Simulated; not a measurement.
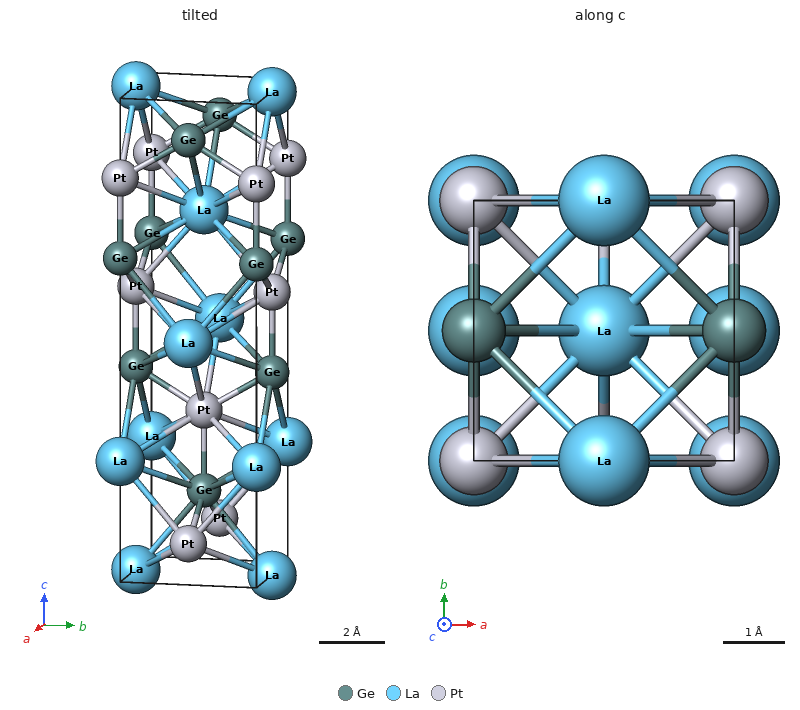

An orthographic ball-and-stick view of the structure, slightly off an axis and along the c axis. Lines trace the edges of the conventional unit cell.

LaGePt, space group I4_1md (No. 109), a = 4.302 Å, b = 4.302 Å, c = 15.153 Å, α = 90.00°, β = 90.00°, γ = 90.00°. Its origin is a structure listed in the Materials Project. Earlier steps of the study, as a rule a relaxation of our own, may have changed the cell and positions, so they can lie some per cent off the listed ones. The program was used for an electronic-structure calculation on it.

This one geometry was computed with an electronic-structure code (DFT, plane waves, PAW) at four levels of theory: LDA, r2SCAN, PBEsol and PBE with spin-orbit coupling.

Question: Which level gives the highest pressure at this volume, and what does that say about its equilibrium volume?

Answer: Highest: PBE with spin-orbit coupling (-0.4 GPa), which points to the largest equilibrium volume. Lowest, with the smallest volume: LDA (-6.7 GPa). Levels within 0.5 GPa of each other can't be told apart.

Question: How does the band gap change with the level of theory?

Answer: All levels give a metal.

Question: Collect the results in a table.

Answer:
| level | cutoff (eV) | k-mesh of the run's cell | gap (eV) | pressure (GPa) |
| --- | --- | --- | --- | --- |
| LDA | 420 | 10×10×10 | metal | -6.7 |
| r2SCAN | 500 | 10×10×10 | metal | -1.4 |
| PBEsol | 420 | 10×10×10 | metal | -4.2 |
| PBE with spin-orbit coupling | 420 | 10×10×10 | metal | -0.4 |

Gaps are taken on the k-mesh, the band path or extra points of each run.

Wall time of the runs with 6 atoms in the input: PBEsol single point, 13 s; LDA single point, 18 s; r2SCAN single point, 31 s; PBE single point with spin-orbit coupling, 2.1 min. They ran on 4 threads of Intel Xeon 6975P-C (Granite Rapids). Launch command: `dft run input.yaml --threads 4 --pin off --max-ram 7168MiB --backend cpu --events-out ev --progress --plain --runs-dir out`. This isn't a like-for-like benchmark. The hosts were shared, and the program was a development build.
